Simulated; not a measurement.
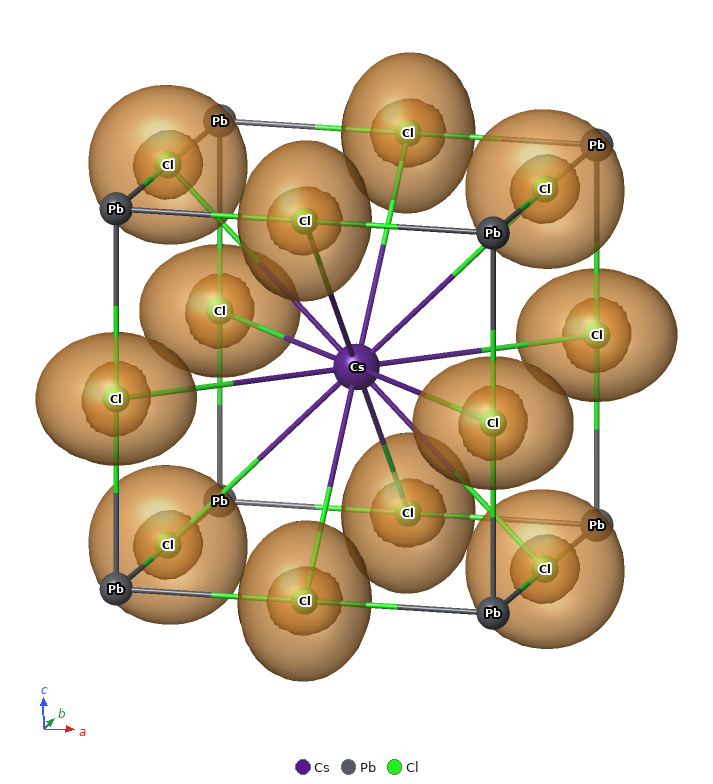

Figure. CsPbCl3. Isosurface of the ELF at 0.8 (orange), seen slightly off an axis. Only the valence region is drawn (cores and ρ < 0.01 e/Å³ removed). Sticks mark near contacts.

Space group Pm-3m; a cell that goes back to a database of computed crystals (as listed there, or changed since), not necessarily the ambient phase; started from the database_155 prototype, which need not be the ambient phase.

Computed with DFT PBE, scalar-relativistic, plane waves, PAW.

The calculation's input:

```
crystal:
  lattice:
    - [4.0031551156, 2.3112226836, 3.2955554574]
    - [-4.0031551156, 2.3112226836, 3.2955554574]
    - [0.0, -4.6224453672, 3.2955554574]
  atoms:
    - { symbol: Cs, position: [0.5, 0.5, 0.5] }
    - { symbol: Pb, position: [0.0, 0.0, 0.0] }
    - { symbol: Cl, position: [0.5, 0.0186003, 0.9813997] }
    - { symbol: Cl, position: [0.0186003, 0.9813997, 0.5] }
    - { symbol: Cl, position: [0.9813997, 0.5, 0.0186003] }
basis:
  ecutwfc: 420
kpoints:
  mp_grid: { grid: [6, 6, 6] }
hamiltonian:
  xc: pbe
scf:
  occupations: { method: gaussian, width: 0.02 }
output:
  forces: true
  stress: true
  eigenvalues: true
  write_density: true
  write_potential: true
  elf: true
  volumetric_format: npy
relax:
  adjacent_minimum: "off"
  f_tol: 0.01
  max_steps: 80
  cell: { stress_tol: 0.05 }
```

Command:

```sh
dft run input.yaml --threads 1 --pin off --max-ram 2560MiB --backend cpu --events-out ev --progress --plain --runs-dir out
```

Below, planes, directions and counts refer to the conventional cell (a = 5.74 Å, b = 5.74 Å, c = 5.74 Å, α = 90.01°, β = 90.01°, γ = 89.99°).

The fields are those of the relaxed geometry.

What do the ELF domains correspond to?

At this value the surface marks out three regions wrapped around Cl (the valence shell of each), counted in one cell of 5 atoms. Any copies at cell faces, edges or corners count once. Along the contacts the grid gives the following. Pb–Cl (2.87 Å): the ELF peaks at about 0.85 in the valence shell of Cl, 0.8 Å from its nucleus, and drops to about 0.20 between the two atoms. Cs–Cl (4.06 Å): the ELF is about 0 at the midpoint; a closed-shell, largely ionic contact.

Does the calculation give a band gap?

It is gapped, with a Kohn–Sham gap of 2.2 eV on the k-point mesh (the band edges may lie off the mesh, which would make the gap smaller).

Cost: the PBE cell relaxation behind this (5 atoms in its input) needed 2.3 min of wall time on one thread of Intel Xeon at 2.7 GHz, with a peak memory of 0.49 GiB. The host was shared, and the program was a development build.
